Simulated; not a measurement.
## Single-point calculation, with input and output: ZrN

ZrN (slab, 14 atoms in the cell), computed with DFT r2SCAN, scalar-relativistic, plane waves, PAW, no spin polarisation.

The structure derives from an entry of the Crystallography Open Database. It belongs to a series of runs on one base structure; here: functional: r2scan. Figures and captions count atoms from 1; the log counts them from 0 in places.

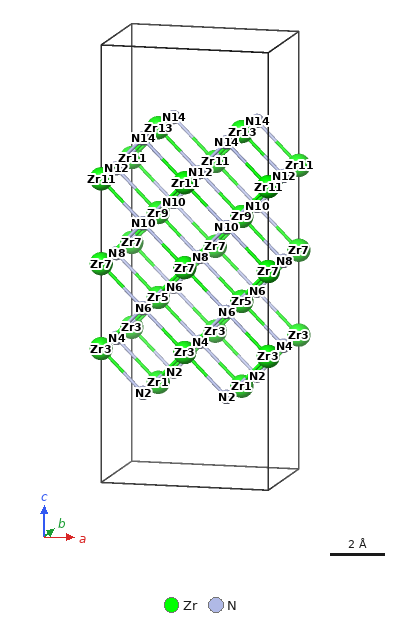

The structure as given in the input (ball-and-stick view of the 2 × 1 repeat of the cell, with the vacuum cut short, seen slightly off an axis; atoms are numbered from 1 in the order of the input). An atom can appear more than once, as a periodic image. Near neighbours in the periodic cell (some may lie outside the picture): Zr has 4 N at 2.30 Å; N has 4 Zr at 2.30 Å; Zr has 6 N at 2.30 Å; N has 6 Zr at 2.30 Å.

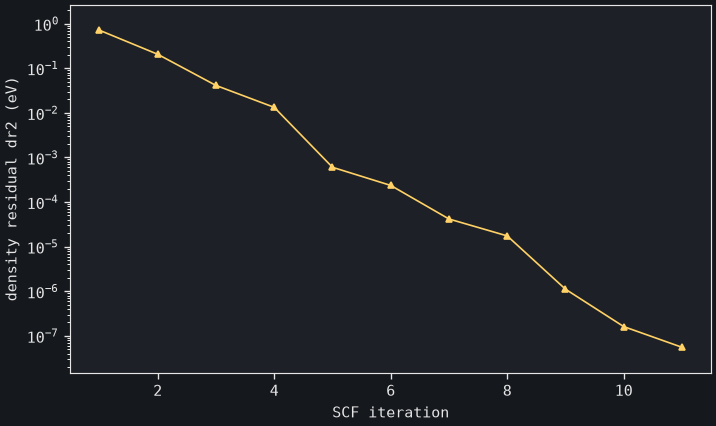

Convergence of the self-consistent field: density residual dr2 against the SCF iteration. The residual falls at every step.

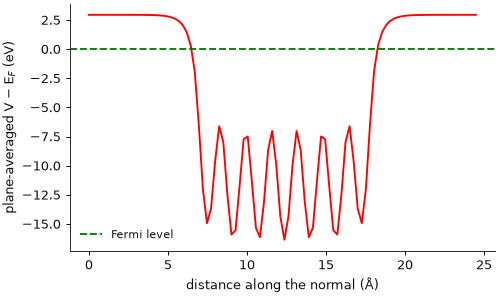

Plane average of the electrostatic potential energy of an electron across the cell, from the Fermi level. The vacuum level lies 2.94 eV above the Fermi level.

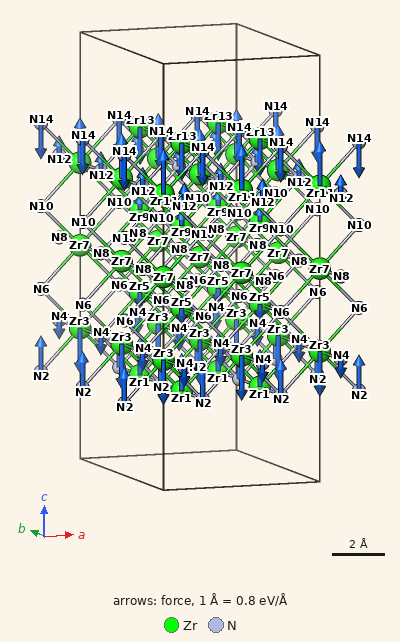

Forces on the atoms as blue arrows (ball-and-stick view of the 2 × 2 repeat of the cell, with the vacuum cut short, seen slightly off an axis; bonded neighbours outside the cell are drawn too; atoms are numbered from 1 in the order of the input); the smallest are left out. The largest act on Zr3, Zr11 (1.43 eV/Å); Zr1, Zr13 (1.20 eV/Å); N2, N14 (1.14 eV/Å); N4, N12 (0.62 eV/Å), among others. The geometry is not a stationary point of this energy.

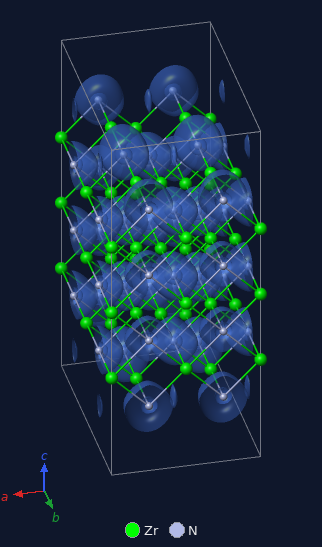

Isosurface of the electron localisation function at 0.6 (blue), seen at an oblique angle. Core shells and regions of very low density are left out. Sticks mark near contacts. Profiles from the grid: Zr–N (2.30 Å): the ELF peaks at about 0.80 in the valence shell of N, 0.7 Å from its nucleus, and drops to about 0.15 between the two atoms; no shared pair; the contact is polar. In a PAW calculation such maps are meaningful between the atoms, not at the nuclei.

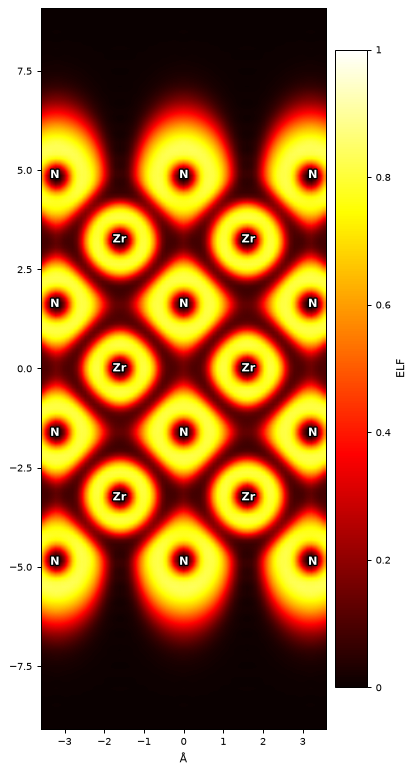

ELF on the (010) plane of the calculation cell, a cut from vacuum to vacuum. The section cuts through N and Zr sites. Zr–N (2.30 Å): the ELF is about 0.20 at the midpoint (no shared pair; the contact is polar). The strong features right at Zr lie inside the PAW spheres (semicore, d or f shells) and say nothing about bonding.

These pictures come from the run below.

## Input file
```yaml
crystal:
  lattice:
    - [3.2489094157, 0.0, 0.0]
    - [0.0, 4.5946517586, 0.0]
    - [0.0, 0.0, 24.7467282471]
  atoms:
    - { symbol: Zr, position: [0.5, 0.5, 0.3030703665] }
    - { symbol: "N", position: [0.5, 0.0, 0.3030703665] }
    - { symbol: Zr, position: [0.0, 0.0, 0.3687135777] }
    - { symbol: "N", position: [0.0, 0.5, 0.3687135777] }
    - { symbol: Zr, position: [0.5, 0.5, 0.4343567888] }
    - { symbol: "N", position: [0.5, 0.0, 0.4343567888] }
    - { symbol: Zr, position: [0.0, 0.0, 0.5] }
    - { symbol: "N", position: [0.0, 0.5, 0.5] }
    - { symbol: Zr, position: [0.5, 0.5, 0.5656432112] }
    - { symbol: "N", position: [0.5, 0.0, 0.5656432112] }
    - { symbol: Zr, position: [0.0, 0.0, 0.6312864223] }
    - { symbol: "N", position: [0.0, 0.5, 0.6312864223] }
    - { symbol: Zr, position: [0.5, 0.5, 0.6969296335] }
    - { symbol: "N", position: [0.5, 0.0, 0.6969296335] }
basis:
  ecutwfc: 500
kpoints:
  mp_grid: { grid: [11, 8, 1] }
hamiltonian:
  xc: r2scan
scf:
  occupations: { method: gaussian, width: 0.1 }
output:
  forces: true
  stress: true
  eigenvalues: true
  write_density: true
  write_potential: true
  elf: true
  volumetric_format: npy
efield:
  axis: 3
  dipole_correction: true
  ramp_width: 0.04
```

Launched with:
```bash
dft run input.yaml --threads 1 --pin off --max-ram 2560MiB --backend cpu --events-out ev --progress --plain --runs-dir out
```

## Output
```
Engine: dft, x86_64-unknown-linux-gnu
Pseudopotentials: kind: paw
Pseudopotential: Zr, paw, valence charge 12, recommended cutoff 500 eV (meta_gga), Zr.paw
Pseudopotential: N, paw, valence charge 5, recommended cutoff 500 eV (meta_gga), N.paw
Functional definition: r2SCAN
  parameter k0 = 0.174
  parameter k1 = 0.065
  parameter a1 = 4.9479
  exchange = r2scan_x(k0 = k0, k1 = k1, a1 = a1)
  correlation = r2scan_c
Crystal: 14 atoms, lattice volume = 369.409 Å³
Basis set: ecut = 500 eV, 9393 PW (Γ), exchange–correlation on 96×144×768 points (64 copies of the dense FFT grid, shifted against one another)
Bands: 74, of which v1, the nominal top of the filled ones, is band 60 counted from 1 (59 counted from 0)
Symmetry: 4 space group operations
k-points: 30 of 88
Non-local potential: Zr, projectors of the file, l = 0: 3, l = 1: 2, l = 2: 2, l = 3: 2
Non-local potential: N, projectors of the file, l = 0: 2, l = 1: 2, l = 2: 1
PAW form: soft (Blöchl's): semilocal exchange-correlation on the pseudo side does not see the compensation charge
PAW frozen core: Zr, regenerated for the run's functional (the file was generated under x = pbe(κ = 0.804, μ = 0.2195149727645171), c = pbe(β = 0.06672455060314922))
PAW frozen core: N, regenerated for the run's functional (the file was generated under x = pbe(κ = 0.804, μ = 0.2195149727645171), c = pbe(β = 0.06672455060314922))
PAW one-centre angular grid: Zr, 590 points (default); XC on 160 Gauss nodes
PAW one-centre angular grid: N, 302 points (default); XC on 160 Gauss nodes
Initial density: superposition of atomic densities (neutral atoms: chi_scale 0, normalization atom), corrected by the library's trained network
Initial wavefunctions: pseudopotential atomic-orbital guess
Functional: x = r2scan, c = r2scan; τ floored in thin density (d = 2e-4 eV/Å³)
SCF iter   1: F=—  HF=-32079.945323 eV  |F-HF|=—  |Δ(HF+E_count)|=         —  Δρ=9.71e-3  dr2=7.13e-1  dr2_τ=7.10e-1  ethr=1.77e-3  p=0.000 e·Å  D=2.00e-13 V/Å  ΔV_dip=-0.00 eV  dr2_dipole=9.73e-7  V_vac-E_F(+/−)=3.18/3.18 eV  ⟨swp⟩=8.7  Hψ=10957  notcnv=0
efield: sawtooth ramp at fractional position 0.9800 (placed from the atoms, in the widest stretch of the axis that holds none; the zero of the levels goes with the place), width 0.0400; the density the first Hamiltonian is built on has a dipole p = 0.000 e·Å; the dipole correction subtracts the counter field D = 2.00e-13 V/Å, which shifts the + side's vacuum level by -0.00 eV against the − side's; the planar-averaged density in the ramp window peaks in size at 4.1e-5 e/Å³
preconditioner: auto → LDOS  [metal: Δε(μ)=0.016 eV  Ē_g=8.862 eV  σ=0.100 eV  W_gap=0.09  n_scr=64 (ndim 8)  ℏωp=15.3 eV  f_vac=0.471  D(μ)=6.53/eV (n_scr^D=32)  β→1.0]
SCF iter   2: F=—  HF=-32080.347118 eV  |F-HF|=—  |Δ(HF+E_count)|=   4.02e-1  Δρ=6.77e-3  dr2=2.06e-1  dr2_τ=4.26e-2  ethr=5.99e-4  p=0.000 e·Å  D=6.82e-6 V/Å  ΔV_dip=-0.00 eV  dr2_dipole=2.80e-7  V_vac-E_F(+/−)=3.04/3.04 eV  ⟨swp⟩=3.4  Hψ=4684  notcnv=0  defer=183
SCF iter   3: F=—  HF=-32080.330545 eV  |F-HF|=—  |Δ(HF+E_count)|=   1.66e-2  Δρ=2.36e-3  dr2=4.12e-2  dr2_τ=3.26e-3  ethr=1.73e-4  p=0.000 e·Å  D=4.02e-6 V/Å  ΔV_dip=-0.00 eV  dr2_dipole=1.51e-7  V_vac-E_F(+/−)=3.03/3.03 eV  ⟨swp⟩=2.0  Hψ=3229  notcnv=0  defer=183
SCF iter   4: F=—  HF=-32080.330309 eV  |F-HF|=—  |Δ(HF+E_count)|=   2.36e-4  Δρ=8.70e-4  dr2=1.33e-2  dr2_τ=3.54e-4  ethr=3.46e-5  p=0.000 e·Å  D=1.22e-6 V/Å  ΔV_dip=-0.00 eV  dr2_dipole=4.67e-10  V_vac-E_F(+/−)=3.01/3.01 eV  ⟨swp⟩=2.1  Hψ=3066  notcnv=0  defer=183
SCF iter   5: F=—  HF=-32080.331091 eV  |F-HF|=—  |Δ(HF+E_count)|=   7.82e-4  Δρ=3.85e-4  dr2=6.02e-4  dr2_τ=4.47e-5  ethr=1.11e-5  p=0.000 e·Å  D=1.48e-7 V/Å  ΔV_dip=-0.00 eV  dr2_dipole=2.43e-9  V_vac-E_F(+/−)=2.98/2.98 eV  ⟨swp⟩=2.1  Hψ=2474  notcnv=0  defer=183
SCF iter   6: F=—  HF=-32080.331628 eV  |F-HF|=—  |Δ(HF+E_count)|=   5.37e-4  Δρ=1.95e-4  dr2=2.36e-4  dr2_τ=9.72e-6  ethr=5.06e-7  p=0.000 e·Å  D=3.68e-7 V/Å  ΔV_dip=-0.00 eV  dr2_dipole=6.44e-11  V_vac-E_F(+/−)=2.97/2.97 eV  ⟨swp⟩=2.7  Hψ=3338  notcnv=0  defer=183
SCF iter   7: F=—  HF=-32080.331842 eV  |F-HF|=—  |Δ(HF+E_count)|=   2.14e-4  Δρ=9.55e-5  dr2=4.17e-5  dr2_τ=4.31e-6  ethr=1.98e-7  p=0.000 e·Å  D=1.43e-7 V/Å  ΔV_dip=-0.00 eV  dr2_dipole=5.73e-11  V_vac-E_F(+/−)=2.95/2.95 eV  ⟨swp⟩=2.2  Hψ=3224  notcnv=0  defer=183
SCF iter   8: F=—  HF=-32080.332276 eV  |F-HF|=—  |Δ(HF+E_count)|=   4.33e-4  Δρ=3.68e-5  dr2=1.74e-5  dr2_τ=1.01e-6  ethr=3.50e-8  p=-0.000 e·Å  D=-1.31e-8 V/Å  ΔV_dip=0.00 eV  dr2_dipole=7.82e-11  V_vac-E_F(+/−)=2.94/2.94 eV  ⟨swp⟩=2.8  Hψ=3631  notcnv=0  defer=183
SCF iter   9: F=—  HF=-32080.332277 eV  |F-HF|=—  |Δ(HF+E_count)|=   1.20e-6  Δρ=1.13e-5  dr2=1.11e-6  dr2_τ=3.77e-8  ethr=1.46e-8  p=-0.000 e·Å  D=-1.55e-8 V/Å  ΔV_dip=0.00 eV  dr2_dipole=9.14e-12  V_vac-E_F(+/−)=2.94/2.94 eV  ⟨swp⟩=2.0  Hψ=2905  notcnv=0  defer=183
SCF iter  10: F=—  HF=-32080.332278 eV  |F-HF|=—  |Δ(HF+E_count)|=   8.37e-7  Δρ=5.06e-6  dr2=1.61e-7  dr2_τ=5.41e-9  ethr=9.36e-10  p=-0.000 e·Å  D=-1.22e-8 V/Å  ΔV_dip=0.00 eV  dr2_dipole=7.13e-14  V_vac-E_F(+/−)=2.94/2.94 eV  ⟨swp⟩=2.7  Hψ=3005  notcnv=0  defer=183
SCF iter  11: F=-32080.332278 eV  HF=-32080.332278 eV  |F-HF|=4.03e-9  |Δ(HF+E_count)|=   1.77e-7  Δρ=2.63e-6  dr2=5.53e-8  dr2_τ=1.62e-9  ethr=8.40e-11  p=-0.000 e·Å  D=-1.25e-8 V/Å  ΔV_dip=0.00 eV  dr2_dipole=1.08e-14  V_vac-E_F(+/−)=2.94/2.94 eV  ⟨swp⟩=24.5  Hψ=19914  notcnv=0
SCF 1 converged in 11 iterations: F = -32080.332278 eV  dr2 = 5.53e-8
  greatest PAW one-centre occupation: 0.990 electrons in one spin orbital (limit 2), on the Zr atom at site 6 (counted from 0), in its partial waves of l = 1
WARN: The output density's exchange-correlation potential varies sharply where the density is thin. Do not read a vacuum level from v_tot or v_xc, or from such a field of the output density. On a cell that repeats whose density bears no net charge and no dipole along the vacuum's axis use v_es (v_loc + v_h of the components); under efield.dipole_correction with no amplitude use v_es + v_field, which holds any external_charges[].barrier, or the levels of the report's work_function block, which leave it out; under a non-zero efield.amplitude the vacuum is tilted and has no level; on a cell that repeats and bears such a dipole with no correction it is tilted too, and efield.dipole_correction with no amplitude gives each side of its ramp a level where efield: is served; in a cell that repeats whose density bears a net charge (total_charge, or a fill off its count) it is curved and has none; of a slab under crystal.periodic whose density bears no net charge use v_es, which has a level on each side, short of where the two are joined; of another it falls or rises all the way out and has none; of a slab beside external_charges read slab_vacuum_level instead, which it has where they leave it neutral. The grid or the basis barely resolves most such structure, and the values can differ between equally converged runs; as a rule a tighter scf.convergence.dr2_threshold does not remove it. Where the density itself ripples (under the LDA too) a higher basis.ecutwfc lessens it. The files hold the spikes' plane waves up to the density's cutoff. Files: v_tot_of_output_density and the like, and their columns of v_z.tsv (output.write_potential); v_xc_of_output_density and the like, and their columns of v_comp_z.tsv (output.write_potential_components). Measured: with its Gaussian average of σ = 0.25 Å subtracted twice, the exchange-correlation potential is over 0.1 eV at 12352 of the grid points where the equally averaged density (valence and model cores) is under 1e-3 e/Å³, and 2.39 eV at the most among them, at an averaged density of 4.5e-7 e/Å³. The input density's (outcome.potential() and, of a run that writes arrays, v_tot and v_xc) is over 0.1 eV, so measured, at 4208 points of its own thin density, 3.77 eV at the most. See output.write_potential in the manual, Limitations
SCF converged after 11 iterations
Free energy (F): -32080.332278 eV
Harris-Foulkes:  -32080.332278 eV  (|F-HF|=4.03e-9)
Internal energy: -32080.301593 eV  (E = F + TS)
E sigma→0 (E₀):  -32080.316935 eV
Entropy (-TS):   -0.030685 eV (-2.192 meV/atom)
Fermi energy:    6.505563 eV
Dipole field:    D = 0.000000 V/Å  (p = 0.000000 e·Å, saw-weighted, corrected)
Work function:   Φ+ = 2.9410 eV   Φ− = 2.9410 eV
Levels:          The Fermi level and band energies are counted from a zero that moves with the ramp; work functions are not
--- Per-component energies (eV) ---
  E_band       = -1587.574455
  E_kinetic    = 3247.986577
  E_local      = -108438.792536  (includes V_loc(G=0)·N_el)
  E_nonlocal   = 857.254591
  E_hartree    = 52698.673049
  E_xc         = -1515.231603
  E_vxc        = -2079.323901  (∫ρ·V_xc dr)
  E_paw        = -21691.272977  (= ΣΔE_a)
  E_vpaw       = -693.176931  (= ΣTr[D̂ρ^β])
  E_aug_tail   = 0.000179  (compensation charges beyond the density's cutoff)
  E_vtau       = 121.100053  (kinetic-family band-sum trace: ∫τ·v_τ [+ j·A + Jᵃ·Aᵃ] dr)
  E_efield     = 0.000000  (sawtooth field / dipole correction)
  E_vefield    = 0.000000  (∫n·V_field dr)
  E_ewald      = 42762.441271
  E_core_change = -1.360144  (= ΣΔE_core)
  E_smearing   = -0.030685  (= −TS)
  E_closure    = -0.000000  (closes the sum)
  Σ components = -32080.332278   (vs F -32080.332278, Δ=0.00e0)
--- Forces (eV/Å), atoms counted from 1 ---
  atom   1  Zr     0.00000000     0.00000000     1.20204732
  atom   2  N      0.00000000     0.00000000     1.14059169
  atom   3  Zr     0.00000000     0.00000000    -1.43298970
  atom   4  N      0.00000000     0.00000000    -0.61918071
  atom   5  Zr     0.00000000     0.00000000    -0.52408397
  atom   6  N      0.00000000     0.00000000     0.04844052
  atom   7  Zr     0.00000000     0.00000000    -0.00000022
  atom   8  N      0.00000000     0.00000000     0.00000005
  atom   9  Zr     0.00000000     0.00000000     0.52408403
  atom  10  N      0.00000000     0.00000000    -0.04844063
  atom  11  Zr     0.00000000     0.00000000     1.43298971
  atom  12  N      0.00000000     0.00000000     0.61918083
  atom  13  Zr     0.00000000     0.00000000    -1.20204728
  atom  14  N      0.00000000     0.00000000    -1.14059182
  max |Σ_I F_I| component: 1.69e-7 eV/Å
--- Stress (GPa, compression-positive) ---
       -1.314761       0.000000       0.000000
        0.000000      -6.826285       0.000000
        0.000000       0.000000      -3.449548
  P = ⅓ Tr σ = -3.8635 GPa (-38.635 kbar)
--- Band table (eV; the first three rows and the last of 30) ---
  k-point 0: bands = ["-45.0284", "-45.0272", "-44.9340", "-44.8724", "-44.7781", "-44.6990", "-44.6974", "-22.7732", "-22.7428", "-22.7070", "-22.5892", "-22.5158", "-22.4946", "-22.4283", "-22.2928", "-22.2911", "-22.1985", "-22.1413", "-22.1213", "-22.0977", "-22.0683", "-22.0166", "-21.9431", "-21.9293", "-21.9011", "-21.8884", "-21.8099", "-21.8059", "-10.6840", "-10.2244", "-10.1443", "-9.6961", "-9.5794", "-8.1875", "-8.1550", "-0.2509", "-0.0276", "0.7228", "0.9296", "1.1050", "1.2588", "1.4014", "1.4459", "1.5805", "1.6453", "2.0649", "2.1402", "2.2057", "2.6343", "2.7353", "2.8268", "3.8109", "3.8768", "4.0116", "4.3269", "4.4027", "4.7059", "5.4451", "6.1449", "6.3467", "6.4418", "6.6404", "6.6845", "6.9190", "6.9505", "7.2816", "7.3250", "7.7619", "7.8974", "7.9415", "8.6475", "8.6522", "8.6525", "8.7277"]
  k-point 1: bands = ["-45.0269", "-45.0260", "-44.9290", "-44.8708", "-44.7821", "-44.7013", "-44.6999", "-22.8248", "-22.7714", "-22.7421", "-22.6095", "-22.5163", "-22.5071", "-22.3840", "-22.2937", "-22.2119", "-22.2055", "-22.1871", "-22.1142", "-22.0649", "-22.0162", "-22.0152", "-21.9913", "-21.9169", "-21.9084", "-21.8915", "-21.8172", "-21.8131", "-10.5844", "-10.1567", "-10.0568", "-9.6223", "-9.4998", "-8.1065", "-8.0736", "-0.3677", "-0.1648", "0.6148", "0.8836", "0.9845", "1.0566", "1.2445", "1.3608", "1.3864", "1.5948", "1.8343", "2.0873", "2.1272", "2.3772", "2.5638", "2.7748", "3.4549", "3.5037", "3.7499", "4.2961", "4.3145", "4.5857", "5.4456", "6.0751", "6.4852", "6.6548", "6.6713", "6.7654", "7.0822", "7.2021", "7.2214", "7.4954", "7.8243", "7.9822", "8.0221", "8.6581", "8.7515", "8.8445", "8.9943"]
  k-point 2: bands = ["-45.0236", "-45.0231", "-44.9149", "-44.8669", "-44.7939", "-44.7065", "-44.7063", "-22.9236", "-22.8544", "-22.7322", "-22.7297", "-22.4782", "-22.4665", "-22.4462", "-22.2410", "-22.1656", "-22.1551", "-22.1516", "-22.0955", "-22.0561", "-22.0148", "-22.0123", "-21.9886", "-21.9313", "-21.9221", "-21.8811", "-21.8345", "-21.8322", "-10.3300", "-9.9907", "-9.8350", "-9.4361", "-9.2976", "-7.9011", "-7.8667", "-0.6728", "-0.5202", "0.2881", "0.4320", "0.7772", "0.7814", "0.9450", "1.0086", "1.0119", "1.4768", "1.4801", "1.5132", "1.8849", "1.9638", "2.4150", "2.5811", "2.6693", "2.8007", "3.5740", "4.1312", "4.2690", "4.3641", "5.4732", "5.8856", "6.5942", "6.6840", "7.1382", "7.3123", "7.4040", "7.6409", "7.6593", "7.8483", "8.0583", "8.4344", "8.5484", "8.7363", "8.7491", "9.2059", "9.2540"]
  k-point 29: bands = ["-44.9746", "-44.9745", "-44.8375", "-44.8145", "-44.7740", "-44.6702", "-44.6675", "-22.9989", "-22.9485", "-22.8397", "-22.7366", "-22.6751", "-22.6040", "-22.5675", "-22.5549", "-22.5358", "-22.3892", "-22.3405", "-22.2615", "-22.1749", "-22.1565", "-22.1137", "-22.0352", "-22.0196", "-22.0028", "-21.9713", "-21.9623", "-21.9146", "-9.6956", "-9.5730", "-9.3670", "-9.0715", "-8.9632", "-7.3821", "-7.3658", "-1.1913", "-1.1120", "-0.3886", "-0.2932", "0.3870", "0.4681", "0.5970", "0.6311", "0.7312", "0.7912", "0.7972", "1.0355", "1.1027", "1.2027", "1.2524", "1.9304", "1.9937", "2.3996", "2.4098", "3.1328", "3.1378", "6.8776", "6.9040", "7.7830", "7.8684", "7.8849", "7.9132", "8.3445", "8.5418", "8.6075", "8.6117", "8.8650", "8.9901", "9.0623", "9.1547", "9.4079", "9.4207", "9.5265", "9.6226"]
```

## Results in brief

```csv
quantity,value
outcome,converged
electrons treated,119
free energy,−32080.3323 eV
"work function, top face",2.94 eV
"work function, bottom face",2.94 eV
Fermi energy,6.506 eV
gap on the k-point mesh,none (metallic)
work function (upper face),2.94 eV
largest force (length of the vector),1.433 eV/Å
hardware,"1 thread of Oxide Virtual Turin-like (Zen 5), 32 GiB of memory available, shared host"
wall time,88 s
peak memory,1.5 GiB
```

The program warns: the exchange-correlation potential is rough where the density is thin. The cell holds an odd number of electrons but the run has no spin polarisation.
